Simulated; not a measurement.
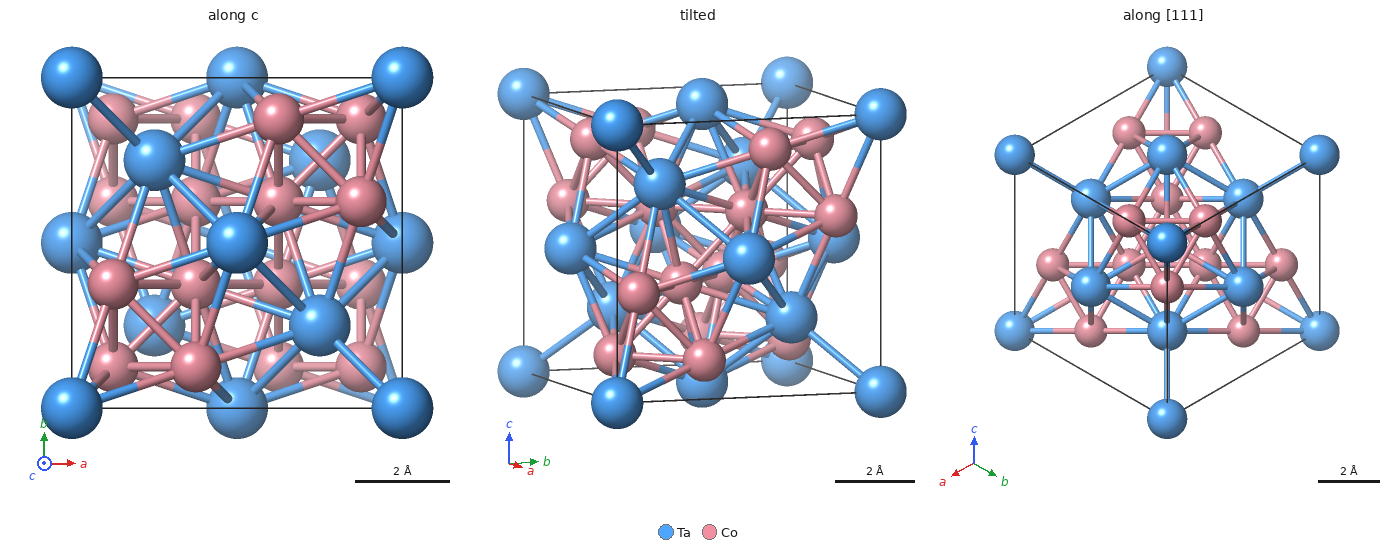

A ball-and-stick rendering, viewed along the c axis, slightly off an axis and along [111]. Atoms at the boundary of the conventional unit cell (the box) are drawn once for each face, edge or corner they touch.

Edges and angles: a = 7.09 Å, b = 7.09 Å, c = 7.09 Å, α = 90.00°, β = 90.00°, γ = 90.00°.

> What is the chemical formula?

TaCo₂. The cell holds 8 Ta, 16 Co, counting shared atoms by their share.

> Which Bravais lattice does it have?

Face-centred cubic.

> Which structure type is it?

Cubic Laves phase (C15, MgCu₂ type).

Its origin is a structure as deposited in the Crystallography Open Database. Earlier steps of the study may have refined or changed the cell and positions. The program was used for an electronic-structure calculation on it.

At this level of theory the cell isn't at rest (stretched, at -26 GPa), so its distances can differ from those at equilibrium, the more so the softer the solid.

The PBE single point behind this (6 atoms in its input) took 67 s of wall time on one thread of Arm Neoverse V2, with a peak memory of 0.63 GiB. The host was shared, so the time is rough. The program was a development build.
